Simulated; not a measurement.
System: BaTe.

```
Ba Te
1.0
     0.00000    0.00000   -6.94279
     6.94279    0.00000    0.00000
     0.00000   -3.47140    3.47140
Ba Te
2 2
Direct
  0.50066 0.50000 0.00395
  0.00066 0.00000 0.00395
  0.99890 0.50044 0.99605
  0.49890 0.00044 0.99605
```

Space group Cm (the run itself found P1); changed on purpose from its base cell (all atoms moved at random, sigma 0.02 A a component).

The calculation used an electronic-structure code, DFT PBEsol, scalar-relativistic, plane waves, PAW.

Predict the valence pseudo-density and electron localisation function between the atoms.

Ba–Te (3.47 Å): ρ is about 0.14 e/Å³ halfway; the ELF peaks at about 0.70 in the valence shell of Te, 1.3 Å from its nucleus, and drops to about 0.15 between the two atoms: no localised pair shows between them.
Ba–Te (3.47 Å): the density is about 0.14 e/Å³ at the midpoint; the ELF peaks at about 0.70 in the valence shell of Te, 1.3 Å from its nucleus, and drops to about 0.15 between the two atoms (no localised pair shows between them).

Does the calculation give a band gap?

It is gapped, with a Kohn–Sham gap of 1.5 eV on the k-point mesh (the band edges may lie off the mesh, which would make the gap smaller).

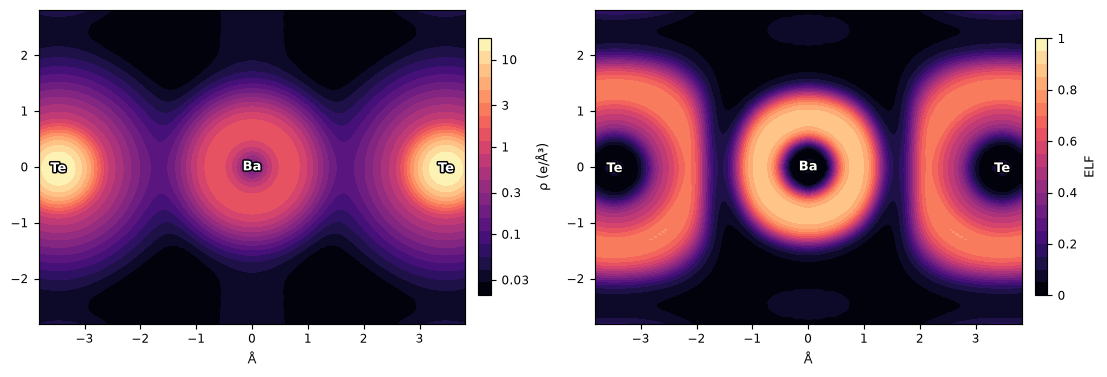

Computed valence pseudo-density and electron localisation function on the (100) plane of the conventional cell, in this order. 

In a PAW calculation such maps are meaningful between the atoms, not at the nuclei.

Timing: the PBEsol single point behind this (2 atoms in its input) needed 15 s on one thread of Intel Xeon Platinum 8375C (Ice Lake), with a peak memory of 0.52 GiB. Command: `dft run input.yaml --threads 1 --pin off --max-ram 2560MiB --backend cpu --events-out ev --progress --plain --runs-dir out`. The host was shared, and the program was a development build.
